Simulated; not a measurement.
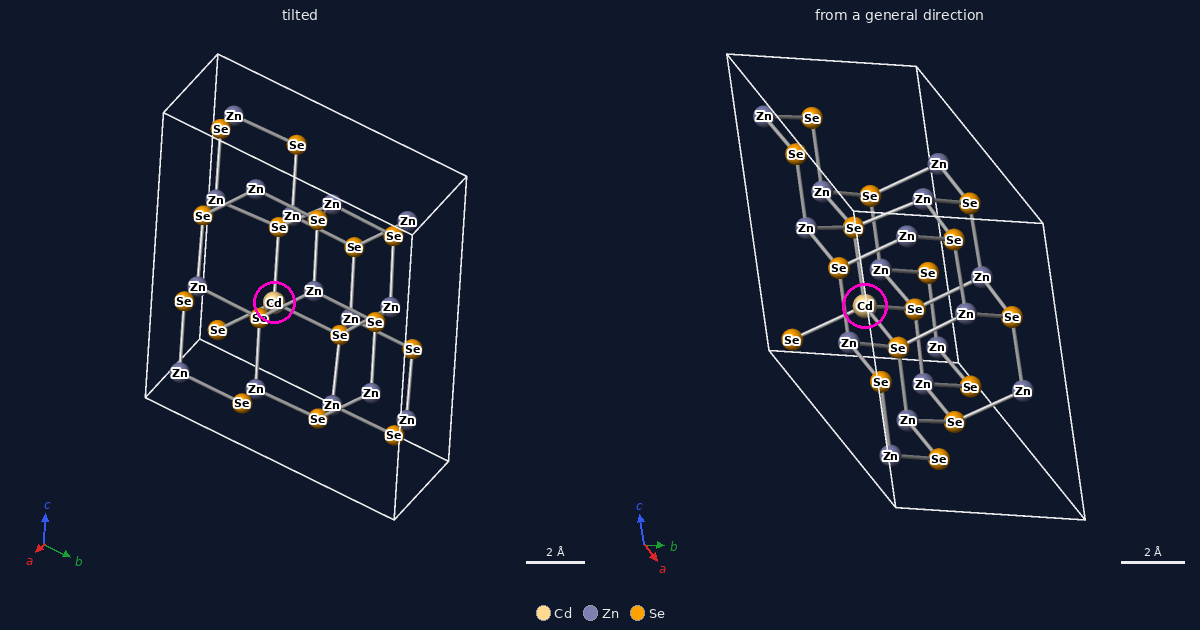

We look at a ball-and-stick model of the crystal slightly off an axis and from a general direction. The edges of the supercell are marked. The host is ZnSe, in a cell of 32 sites, and the cell is neutral. A ring marks the defect's site.

> What kind of defect was put in?

Cadmium on a zinc site (a substitutional impurity). It is bonded to four Se in a tetrahedral arrangement at about 2.6 Å.

The atoms were relaxed in the host's cell with DFT PBE, scalar-relativistic, plane waves, PAW.

The PBE relaxation behind this (32 atoms in its input) took 39 s (wall time) on 8 threads of Arm Neoverse V1, with a peak memory of 2.4 GiB. The machine was shared, so the time is rough. The program was a development build.
